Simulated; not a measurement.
# What a change does: single-point calculation on WSe2

System: WSe2 (6 atoms in the cell).
Method of the first run: DFT PBE+D3(BJ), scalar-relativistic, plane waves, PAW, no spin polarisation.

The structure derives from a Materials Project entry. Text and figures count atoms from 1; the logs count them from 0 in places.

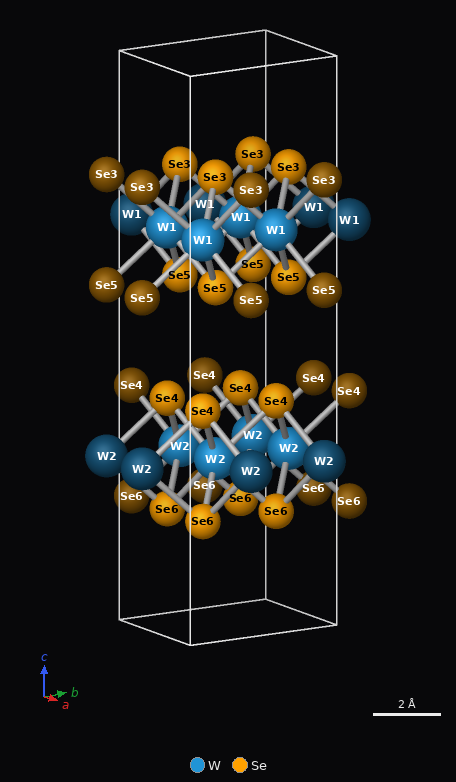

Figure 1. The structure as given in the input (ball-and-stick view of the 2 × 2 repeat of the cell, with the vacuum cut short, seen slightly off an axis; neighbours outside the cell are drawn fainter; atoms are numbered from 1 in the order of the input). Near neighbours in the crystal (not all of them lie inside the picture): W has 6 Se at 2.54 Å; Se has 3 W at 2.54 Å.

### Input file, the first run
```yaml
crystal:
  lattice:
    - [3.317853269, 0.0, 0.0]
    - [-1.6589266345, 2.873345217, 0.0]
    - [0.0, 0.0, 24.06851927]
  atoms:
    - { symbol: W, position: [0.66666667, 0.33333333, 0.14153752] }
    - { symbol: W, position: [0.33333333, 0.66666667, 0.85846248] }
    - { symbol: Se, position: [0.33333333, 0.66666667, 0.21059449] }
    - { symbol: Se, position: [0.66666667, 0.33333333, 0.9275621] }
    - { symbol: Se, position: [0.33333333, 0.66666667, 0.0724379] }
    - { symbol: Se, position: [0.66666667, 0.33333333, 0.78940551] }
basis:
  ecutwfc: 420
kpoints:
  mp_grid: { grid: [9, 9, 2] }
hamiltonian:
  xc: pbe
  dispersion: d3bj
scf:
  occupations: { method: gaussian, width: 0.02 }
output:
  forces: true
  stress: true
  eigenvalues: true
  populations: true
```

Command:
```bash
dft run input.yaml --threads 1 --pin off --max-ram 2560MiB --backend cpu --events-out ev --progress --plain --runs-dir out
```

Hardware: 1 thread of Arm Neoverse V2, 24 GiB of memory available, shared host.

### Output, shortened to warnings, some set-up lines, iterations and results (the first run)
```
Basis set: ecut = 420 eV, 4557 PW (Γ), exchange–correlation on 48×48×324 points (8 copies of the dense FFT grid, shifted against one another)
Symmetry: 12 space group operations
k-points: 24 of 162
Initial density: superposition of atomic densities (neutral atoms: chi_scale 0, normalization atom), corrected by the library's trained network
[...]
SCF iter   1: F=—  HF=-42651.587066 eV  |F-HF|=—  |Δ(HF+E_count)|=         —  Δρ=3.45e-3  dr2=5.07e-2  ethr=1.77e-3  ⟨swp⟩=8.2  Hψ=5271  notcnv=0  defer=2
SCF iter   2: F=—  HF=-42651.591964 eV  |F-HF|=—  |Δ(HF+E_count)|=   4.90e-3  Δρ=2.07e-3  dr2=2.04e-2  ethr=5.51e-5  ⟨swp⟩=3.0  Hψ=2267  notcnv=0  defer=72
SCF iter   3: F=—  HF=-42651.592271 eV  |F-HF|=—  |Δ(HF+E_count)|=   3.08e-4  Δρ=1.37e-3  dr2=1.74e-3  ethr=2.22e-5  ⟨swp⟩=2.0  Hψ=1643  notcnv=0  defer=72
SCF iter   4: F=—  HF=-42651.594780 eV  |F-HF|=—  |Δ(HF+E_count)|=   2.51e-3  Δρ=2.76e-4  dr2=2.64e-4  ethr=1.89e-6  ⟨swp⟩=2.5  Hψ=2182  notcnv=0  defer=72
SCF iter   5: F=—  HF=-42651.594820 eV  |F-HF|=—  |Δ(HF+E_count)|=   3.96e-5  Δρ=7.04e-5  dr2=1.48e-5  ethr=2.86e-7  ⟨swp⟩=2.3  Hψ=1882  notcnv=0  defer=72
SCF iter   6: F=—  HF=-42651.594817 eV  |F-HF|=—  |Δ(HF+E_count)|=   3.29e-6  Δρ=3.00e-5  dr2=3.00e-6  ethr=1.61e-8  ⟨swp⟩=2.0  Hψ=2327  notcnv=0  defer=72
SCF iter   7: F=—  HF=-42651.594819 eV  |F-HF|=—  |Δ(HF+E_count)|=   1.96e-6  Δρ=9.75e-6  dr2=5.43e-7  ethr=3.26e-9  ⟨swp⟩=2.0  Hψ=1650  notcnv=0  defer=72
SCF iter   8: F=-42651.594819 eV  HF=-42651.594819 eV  |F-HF|=2.02e-8  |Δ(HF+E_count)|=   2.27e-7  Δρ=2.94e-6  dr2=3.31e-8  ethr=1.09e-10  ⟨swp⟩=13.2  Hψ=6319  notcnv=0
SCF 1 converged in 8 iterations: F = -42651.594819 eV  dr2 = 3.31e-8
SCF converged after 8 iterations
Free energy (F): -42651.594819 eV
Harris-Foulkes:  -42651.594819 eV  (|F-HF|=2.02e-8)
Internal energy: -42651.594819 eV  (E = F + TS)
E sigma→0 (E₀):  -42651.594819 eV
Fermi energy:    5.080530 eV
--- Per-component energies (eV) ---
  E_band       = -2449.490056
  E_kinetic    = 1377.228856
  E_local      = -82497.684115  (includes V_loc(G=0)·N_el)
  E_nonlocal   = -2379.745218
  E_hartree    = 40649.483599
  E_xc         = -952.089050
  E_vxc        = -872.215338  (∫ρ·V_xc dr)
  E_paw        = -24771.153547  (= ΣΔE_a)
  E_vpaw       = 624.001665  (= ΣTr[D̂ρ^β])
  E_aug_tail   = -0.002476  (compensation charges beyond the density's cutoff)
  E_ewald      = 25924.660172
  E_disp       = -2.293041  (pairwise vdW)
  E_smearing   = -0.000000  (= −TS)
  E_closure    = -0.000000  (closes the sum)
  Σ components = -42651.594819   (vs F -42651.594819, Δ=0.00e0)
--- Forces (eV/Å), atoms counted from 1 ---
  atom   1  W      0.00000000    -0.00000000    -0.05203535
  atom   2  W      0.00000000     0.00000000     0.05203535
  atom   3  Se     0.00000000     0.00000000     0.17329323
  atom   4  Se     0.00000000    -0.00000000     0.25672055
  atom   5  Se     0.00000000     0.00000000    -0.25672055
  atom   6  Se     0.00000000    -0.00000000    -0.17329323
  max |Σ_I F_I| component: 5.55e-17 eV/Å
--- Stress (GPa, compression-positive) ---
       -1.025332      -0.000000      -0.000000
       -0.000000      -1.025332      -0.000000
       -0.000000      -0.000000       0.334846
  P = ⅓ Tr σ = -0.5719 GPa (-5.719 kbar)
--- Löwdin populations: 6 sites ---
  site symbol       q [e]
     0      W     13.6054
     1      W     13.6054
     2     Se     16.0923
     3     Se     16.0950
     4     Se     16.0950
     5     Se     16.0923
  spilling = 0.004506 (of n_electrons = 92.000000)
```

For the second run the input was changed thus:
```diff
-    - { symbol: W, position: [0.66666667, 0.33333333, 0.14153752] }
-    - { symbol: W, position: [0.33333333, 0.66666667, 0.85846248] }
-    - { symbol: Se, position: [0.33333333, 0.66666667, 0.21059449] }
-    - { symbol: Se, position: [0.66666667, 0.33333333, 0.9275621] }
-    - { symbol: Se, position: [0.33333333, 0.66666667, 0.0724379] }
-    - { symbol: Se, position: [0.66666667, 0.33333333, 0.78940551] }
+    - { symbol: W, position: [0.6666666667, 0.3333333333, 0.1327688943] }
+    - { symbol: W, position: [0.3333333333, 0.6666666667, 0.8672311057] }
+    - { symbol: Se, position: [0.3333333333, 0.6666666667, 0.2022358518] }
+    - { symbol: Se, position: [0.6666666667, 0.3333333333, 0.9366733426] }
+    - { symbol: Se, position: [0.3333333333, 0.6666666667, 0.0633266574] }
+    - { symbol: Se, position: [0.6666666667, 0.3333333333, 0.7977641482] }
+  precision: f64
-  mp_grid: { grid: [9, 9, 2] }
+  mp_grid: { grid: [9, 9, 2], shift: [0.5, 0.5, 0.5] }
+  eigensolver: { kind: davidson }
+  initial_density: { chi_scale: 0.3 }
-  populations: true
```

What does this change do to the results?

With the same functional and potentials, the second run lies 7.0 meV per atom lower (other lines of the input change too). The gap on the mesh goes from 1.48 to 1.32 eV. The pressure goes from −0.57 to −0.88 GPa. The largest force goes from 0.257 to 0.004 eV/Å. The SCF takes 11 iterations against 8. The irreducible k-points go from 24 to 45. On the same kind of shared host the second run took about 2.9 times as long. The two runs start from different initial densities, which also moves the count.

### Output, shortened to warnings, some set-up lines, iterations and results (the second run)
```
Warning: crystal.symmetry: narrowed to the stabiliser of the k-point mesh — unitary ops 12 → 4; excluded 8 operations that carry a point of the 9×9×2 mesh (shift [0.5, 0.5, 0.5]) off the mesh (the run samples exactly the mesh kpoints.mp_grid names, as under crystal.symmetry.detect: false, and its converged state has the mesh's symmetry, not the crystal's; ε∞, the Born charges and the force …
Basis set: ecut = 420 eV, 4557 PW (Γ), exchange–correlation on 48×48×324 points (8 copies of the dense FFT grid, shifted against one another)
Symmetry: 4 space group operations
k-points: 45 of 162
Initial density: superposition of atomic densities (chi_scale 0.3, normalization cell, long waves kept (reshape's long-wave potential 0.50 eV rms))
[...]
SCF iter   1: F=—  HF=-42655.643271 eV  |F-HF|=—  |Δ(HF+E_count)|=         —  Δρ=5.05e-2  dr2=2.71e1  ethr=2.92e-2  ⟨swp⟩=2.0  Hψ=11433  notcnv=0
SCF iter   2: F=—  HF=-42652.517382 eV  |F-HF|=—  |Δ(HF+E_count)|=    3.13e0  Δρ=3.31e-2  dr2=4.14e0  ethr=2.92e-2  ⟨swp⟩=4.1  Hψ=5918  notcnv=0  defer=34
SCF iter   3: F=—  HF=-42651.746082 eV  |F-HF|=—  |Δ(HF+E_count)|=   7.71e-1  Δρ=1.25e-2  dr2=4.58e-1  ethr=4.50e-3  ⟨swp⟩=3.5  Hψ=5600  notcnv=0  defer=14
SCF iter   4: F=—  HF=-42651.644149 eV  |F-HF|=—  |Δ(HF+E_count)|=   1.02e-1  Δρ=3.37e-3  dr2=5.27e-2  ethr=4.98e-4  ⟨swp⟩=3.9  Hψ=6087  notcnv=0  defer=4
SCF iter   5: F=—  HF=-42651.636251 eV  |F-HF|=—  |Δ(HF+E_count)|=   7.90e-3  Δρ=1.47e-3  dr2=8.30e-3  ethr=5.73e-5  ⟨swp⟩=4.1  Hψ=6066  notcnv=0  defer=14
SCF iter   6: F=—  HF=-42651.638386 eV  |F-HF|=—  |Δ(HF+E_count)|=   2.14e-3  Δρ=1.11e-3  dr2=1.39e-2  ethr=9.02e-6  ⟨swp⟩=4.4  Hψ=6910  notcnv=0  defer=6
SCF iter   7: F=—  HF=-42651.637126 eV  |F-HF|=—  |Δ(HF+E_count)|=   1.26e-3  Δρ=6.25e-4  dr2=1.59e-3  ethr=9.02e-6  ⟨swp⟩=4.2  Hψ=5416  notcnv=0  defer=2
SCF iter   8: F=—  HF=-42651.636904 eV  |F-HF|=—  |Δ(HF+E_count)|=   2.21e-4  Δρ=3.01e-4  dr2=3.49e-4  ethr=1.73e-6  ⟨swp⟩=4.2  Hψ=5948  notcnv=0
SCF iter   9: F=—  HF=-42651.636859 eV  |F-HF|=—  |Δ(HF+E_count)|=   4.52e-5  Δρ=1.02e-4  dr2=4.09e-5  ethr=3.79e-7  ⟨swp⟩=3.3  Hψ=4631  notcnv=0
SCF iter  10: F=—  HF=-42651.636858 eV  |F-HF|=—  |Δ(HF+E_count)|=   9.24e-7  Δρ=1.35e-5  dr2=4.46e-7  ethr=3.64e-10  ⟨swp⟩=4.1  Hψ=12429  notcnv=0
SCF iter  11: F=-42651.636858 eV  HF=-42651.636858 eV  |F-HF|=2.38e-8  |Δ(HF+E_count)|=   9.31e-8  Δρ=4.36e-6  dr2=3.68e-8  ethr=3.39e-10  ⟨swp⟩=3.0  Hψ=6196  notcnv=0
SCF 1 converged in 11 iterations: F = -42651.636858 eV  dr2 = 3.68e-8
  Residual-converged pass: ⟨swp⟩=3.5  Hψ=5182  notcnv=0  max |occ|·‖R‖ = 6.6e-6 eV (tolerance 6.7e-6 eV)  dr2=3.65e-8  dr2_onsite=2.42e-8  max |Δocc| = 0.0e0
SCF converged after 11 iterations
Free energy (F): -42651.636858 eV
Harris-Foulkes:  -42651.636858 eV  (|F-HF|=2.38e-8)
Internal energy: -42651.636858 eV  (E = F + TS)
E sigma→0 (E₀):  -42651.636858 eV
Fermi energy:    5.128667 eV
--- Per-component energies (eV) ---
  E_band       = -2449.080356
  E_kinetic    = 1376.686347
  E_local      = -89945.192753  (includes V_loc(G=0)·N_el)
  E_nonlocal   = -2379.661032
  E_hartree    = 44373.649480
  E_xc         = -951.974090
  E_vxc        = -872.097906  (∫ρ·V_xc dr)
  E_paw        = -24771.189722  (= ΣΔE_a)
  E_vpaw       = 623.894283  (= ΣTr[D̂ρ^β])
  E_aug_tail   = -0.002478  (compensation charges beyond the density's cutoff)
  E_ewald      = 29648.424364
  E_disp       = -2.376973  (pairwise vdW)
  E_smearing   = -0.000000  (= −TS)
  E_closure    = -0.000000  (closes the sum)
  Σ components = -42651.636858   (vs F -42651.636858, Δ=0.00e0)
--- Forces (eV/Å), atoms counted from 1 ---
  atom   1  W      0.00033333    -0.00019245    -0.00447126
  atom   2  W     -0.00033333     0.00019245     0.00447126
  atom   3  Se    -0.00014752     0.00008517    -0.00117636
  atom   4  Se     0.00019321    -0.00011155     0.00149287
  atom   5  Se    -0.00019321     0.00011155    -0.00149287
  atom   6  Se     0.00014752    -0.00008517     0.00117636
  max |Σ_I F_I| component: 0.00e0 eV/Å
--- Stress (GPa, compression-positive) ---
       -1.291538       0.002301       0.000073
        0.002301      -1.288881      -0.000042
        0.000073      -0.000042      -0.048854
  P = ⅓ Tr σ = -0.8764 GPa (-8.764 kbar)
```

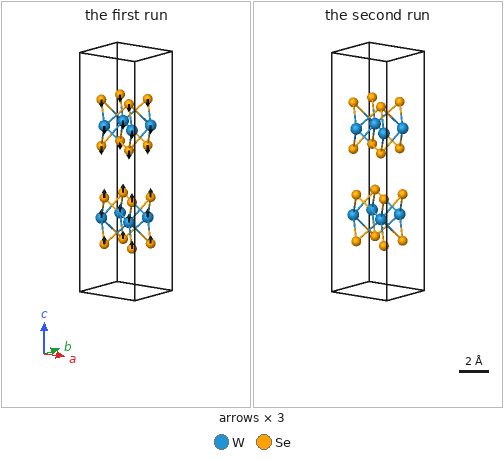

Figure 2. The two input geometries at one scale (ball-and-stick view of the 2 × 2 repeat of the cell, with the vacuum cut short, seen slightly off an axis). The black arrows on the first give the shifts of the atoms relative to the cell, with their mean removed, magnified 3 times. The largest moves, 0.22 Å, are those of Se atoms. By element the largest moves are Se 0.22 Å, W 0.21 Å. (The mean shift of all atoms is removed.) The cell stays as it was. Among the contacts that change: Se–W 2.537 → 2.542 Å.

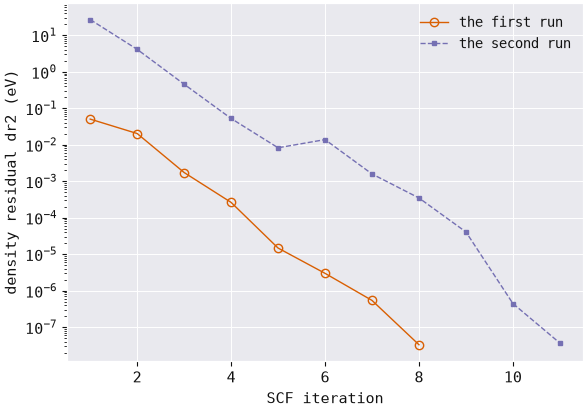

Figure 3. Convergence of the two runs: density residual dr2 against the SCF iteration. The first run takes 8 iterations in all, and the second run takes 11.

### The two runs side by side

| quantity | the first run | the second run |
| --- | --- | --- |
| outcome | converged | converged |
| free energy per atom (eV) | −7108.5991 | −7108.6061 |
| gap on the mesh (eV) | 1.48 | 1.32 |
| pressure (GPa) | −0.57 | −0.88 |
| largest force (eV/Å) | 0.257 | 0.004 |
| SCF iterations | 8 | 11 |
| irreducible k-points | 24 | 45 |
| plane waves at Γ | 4557 | 4557 |
| wall time (shared host) | 17 s | 49 s |

For both runs: Spin–orbit coupling is left out, which matters for W. For the second run: Warnings: the k-point mesh lowers the symmetry that the run can use.
